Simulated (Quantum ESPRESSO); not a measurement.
**Energy of AlRu along an even scaling of the cell**

System: AlRu (Pm-3m, 2 atoms in the cell).
Method: Kohn-Sham DFT of a periodic cell, PBE, SSSP 1.3 efficiency PBE, no spin polarisation (Quantum ESPRESSO 7.5).

The 7 runs differ only in the geometry, by an even scaling of the cell at fixed fractional positions. The structure derives from an entry of the Crystallography Open Database.

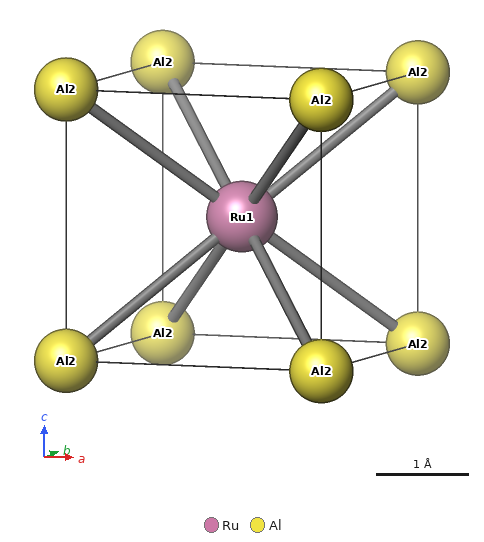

Figure 1. The structure of run 4 (ball-and-stick view of the cell of the calculation, seen slightly off an axis; atoms are numbered from 1 in the order of the input).

### Input file of run 4
```
&CONTROL
  calculation = 'scf'
  prefix = 'pwscf'
  outdir = './tmp'
  pseudo_dir = './pseudo'
  tprnfor = .true.
  tstress = .true.
  disk_io = 'low'
/
&SYSTEM
  ibrav = 0
  nat = 2
  ntyp = 2
  ecutwfc = 60
  ecutrho = 440
  nbnd = 16
  occupations = 'smearing'
  smearing = 'fd'
  degauss = 0.00367493
/
&ELECTRONS
  conv_thr = 4d-10
  electron_maxstep = 120
  mixing_beta = 0.5
/
ATOMIC_SPECIES
Ru   101.0700 Ru_ONCV_PBE-1.0.oncvpsp.upf
Al    26.9815 Al.pbe-n-kjpaw_psl.1.0.0.UPF
CELL_PARAMETERS angstrom
   2.9916000000    0.0000000000    0.0000000000
   0.0000000000    2.9916000000    0.0000000000
   0.0000000000    0.0000000000    2.9916000000
ATOMIC_POSITIONS crystal
Ru     0.5000000000    0.5000000000    0.5000000000
Al     0.0000000000    0.0000000000    0.0000000000
K_POINTS automatic
9 9 9 0 0 0
```

### File pp_density.in of run 4
```
&INPUTPP
  prefix = 'pwscf'
  outdir = './tmp'
  filplot = 'density.dat'
  plot_num = 0
/
&PLOT
  nfile = 1
  filepp(1) = 'density.dat'
  iflag = 3
  output_format = 6
  fileout = 'density.cube'
/
```

### File pp_potential.in of run 4
```
&INPUTPP
  prefix = 'pwscf'
  outdir = './tmp'
  filplot = 'potential.dat'
  plot_num = 11
/
&PLOT
  nfile = 1
  filepp(1) = 'potential.dat'
  iflag = 3
  output_format = 6
  fileout = 'potential.cube'
/
```

Command:
```bash
OMP_NUM_THREADS=1 pw.x -in pw.in > pw.out
OMP_NUM_THREADS=1 pp.x -in pp_density.in > pp_density.out
OMP_NUM_THREADS=1 pp.x -in pp_potential.in > pp_potential.out
```

Lattice vectors (Å) and fractional positions of run 4:
```
   2.991600    0.000000    0.000000
   0.000000    2.991600    0.000000
   0.000000    0.000000    2.991600
Ru  0.500000  0.500000  0.500000
Al  0.000000  0.000000  0.000000
```

Run 3 has the same physical settings and fractional positions; its lattice vectors (Å) are:
```
   2.971522    0.000000    0.000000
   0.000000    2.971522    0.000000
   0.000000    0.000000    2.971522
```

### Results, with one run withheld

| run | volume per atom (Å³) | free energy per atom, from the lowest run given (meV) | pressure (GPa) |
| --- | --- | --- | --- |
| 1 | 12.584 | 48.09 | 17.41 |
| 2 | 12.851 | 23.61 | 11.80 |
| 3 | 13.119 | ? | ? |
| 4 | 13.387 | 0.42 | 2.24 |
| 5 | 13.655 | 0.00 | −1.83 |
| 6 | 13.922 | 6.02 | −5.49 |
| 7 | 14.190 | 17.84 | −8.76 |

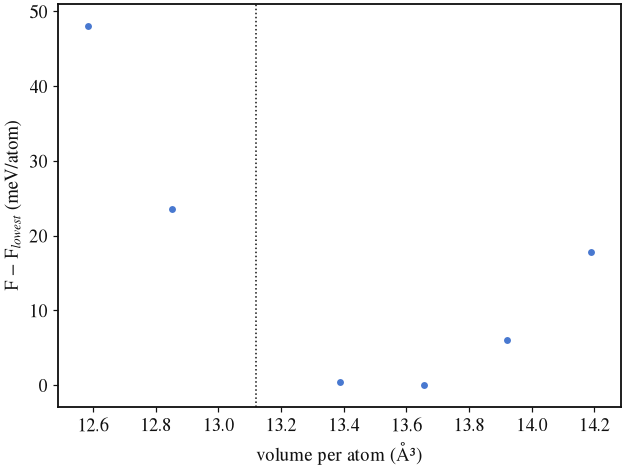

Figure 2. Free energy per atom of the runs given; the dotted line marks run 3.

What should run 3 give?

A cubic polynomial in V^(−2/3) (the Birch–Murnaghan form), fitted to the 6 runs given, misses them by at most 0.01 meV per atom. With x = V^(−2/3) − 0.17715 Å⁻², it reads F = 0.079528 + 1357.1 x + 6.2905e+05 x² + 9.0601e+05 x³ (meV per atom). At run 3 it gives 8.00 meV per atom, and the run itself gives 8.02. The slope of the fit gives a pressure −dF/dV of 6.85 GPa there, and the run prints 6.76 GPa. The two needn't agree exactly: the fit is approximate, and the printed stress is taken on a finite basis. The fit has its minimum at 13.536 Å³ per atom, where V d²F/dV² gives 204 GPa: the bulk modulus at this level, since symmetry fixes the shape and the positions.

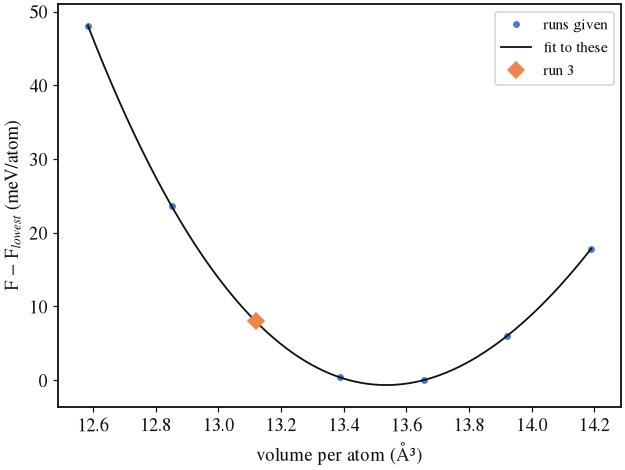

Figure 3. The fit and the withheld run.

### Some lines of the output (run 3)
```
[...]
     unit-cell volume          =     177.0652 (a.u.)^3
     number of k points=    35  Fermi-Dirac smearing, width (Ry)=  0.0037
     total energy              =    -228.13051694 Ry
     total energy              =    -228.13674497 Ry
     total energy              =    -228.14036329 Ry
     total energy              =    -228.14060398 Ry
     total energy              =    -228.14060803 Ry
     total energy              =    -228.14061043 Ry
     total energy              =    -228.14061047 Ry
     the Fermi energy is    16.6077 ev
!    total energy              =    -228.14061047 Ry
     The total energy is F=E-TS. E is the sum of the following terms:
     Computing stress (Cartesian axis) and pressure
          total   stress  (Ry/bohr**3)                   (kbar)     P=       67.63
```

Run times: 7 timed runs behind this (PBE single point; inputs of 2 atoms) took 11 to 14 s of wall time each (median 13 s), on one thread of Arm Neoverse V2. The hosts were shared with other jobs.
